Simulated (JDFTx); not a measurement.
## Energy of AgBr along an even scaling of the cell

System: AgBr (Fm-3m, 2 atoms in the cell).
Method: Kohn-Sham DFT of a periodic cell, RPBE, PseudoDojo-SR-PBE-0.5-standard, no spin polarisation (JDFTx 1.7.0 (patched build)).

The 7 runs differ only in the geometry, by an even scaling of the cell at fixed fractional positions. The structure derives from an entry of the Crystallography Open Database.

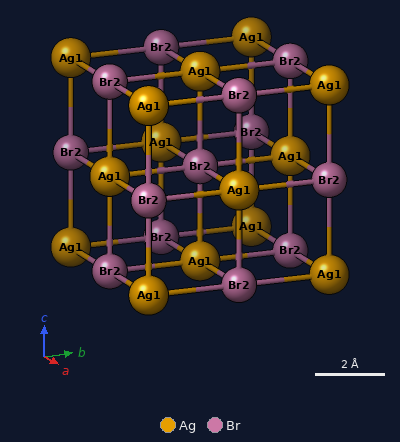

Figure 1. The structure of run 4 (ball-and-stick view of the cell 4 times as large as that of the calculation, set on its symmetry axes, seen slightly off an axis; atoms are numbered from 1 in the order of the input).

**Input of run 4**
```
lattice \
    0.0000000000     5.4237974366     5.4237974366 \
    5.4237974366     0.0000000000     5.4237974366 \
    5.4237974366     5.4237974366     0.0000000000
coords-type Lattice
ion Ag     0.0000000000     0.0000000000     0.0000000000 1
ion Br     0.5000000000     0.5000000000     0.5000000000 1

ion-species pseudo/Ag.upf
ion-species pseudo/Br.upf
elec-cutoff 41 328
elec-ex-corr gga-x-rpbe gga-c-pbe
kpoint-folding 8 8 8
elec-smearing Fermi 0.0018374661
elec-n-bands 19
electronic-SCF nIterations 100 energyDiffThreshold 1e-09
electronic-minimize nIterations 30 energyDiffThreshold 1e-7
forces-output-coords Cartesian

dump-name run.$VAR
dump End Ecomponents EigStats BandEigs Kpoints Forces Stress
```

Command:
```bash
jdftx -c 1 -i AgBr.in -o AgBr.out
```

Lattice vectors (Å) and fractional positions of run 4:
```
   0.000000    2.870150    2.870150
   2.870150    0.000000    2.870150
   2.870150    2.870150    0.000000
Ag  0.000000  0.000000  0.000000
Br  0.500000  0.500000  0.500000
```

Run 5 differs from it as follows:
```diff
-    0.0000000000     5.4237974366     5.4237974366 \
-    5.4237974366     0.0000000000     5.4237974366 \
-    5.4237974366     5.4237974366     0.0000000000
+    0.0000000000     5.4597176716     5.4597176716 \
+    5.4597176716     0.0000000000     5.4597176716 \
+    5.4597176716     5.4597176716     0.0000000000
```

**Results, with one run withheld**

```csv
run,volume per atom (Å³),"free energy per atom, from the lowest run given (meV)",pressure (GPa),gap on the mesh (eV)
1,22.225,92.40,8.78,0.83
2,22.698,68.41,7.36,0.83
3,23.171,48.40,6.09,0.83
4,23.644,31.91,4.96,0.84
5,24.116,?,?,?
6,24.589,8.03,3.06,0.86
7,25.062,0.00,2.26,0.87
```

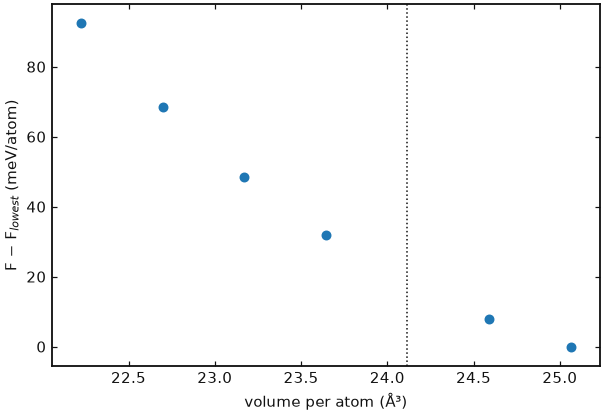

Figure 2. Free energy per atom of the runs given; the dotted line marks run 5.

What should run 5 give?

A cubic polynomial in V^(−2/3) (the Birch–Murnaghan form), fitted to the 6 runs given, misses them by at most 0.01 meV per atom. With x = V^(−2/3) − 0.12178 Å⁻², it reads F = 35.553 + 9572.9 x + 5.0796e+05 x² + 2.6668e+06 x³ (meV per atom). At run 5 it gives 18.58 meV per atom, and the run itself gives 18.58. The slope of the fit gives a pressure −dF/dV of 4.03 GPa there, and the run prints 3.95 GPa. The two needn't agree exactly: the fit is approximate, and the printed stress is taken on a finite basis. The fit has no minimum inside this range. The gap on the mesh goes, without turning, from 0.83 eV in run 1 to 0.87 eV in run 7; run 5 has 0.85 eV. These are gaps of this functional on this mesh, which can miss the band edges; they aren't the measured gap.

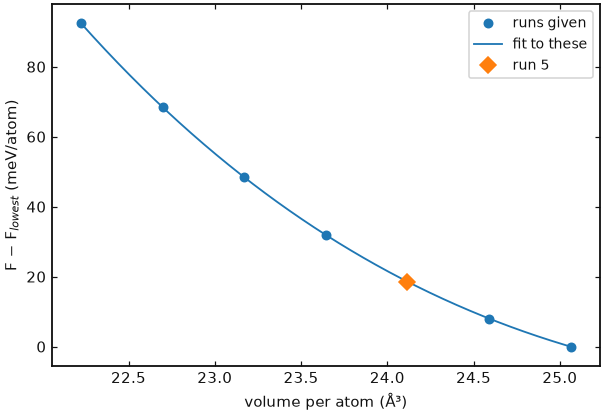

Figure 3. The fit and the withheld run.

**Some lines of the output (run 5)**
```
[...]
unit cell volume = 325.492
     Etot =     -160.9253907966633506
        F =     -160.9253909280386097
	HOMO-LUMO gap: +0.031171
	Optical gap  : +0.099513 at state 0 ( [ +0.000000 +0.000000 +0.000000 ] spin 0 )
```

Time and hardware: 7 timed runs behind this (RPBE equation of state; inputs of 2 atoms) needed 1.9 to 2.1 min of wall time each (median 2 min), on one thread of Arm Neoverse V1. The hosts were shared, so the times are rough.
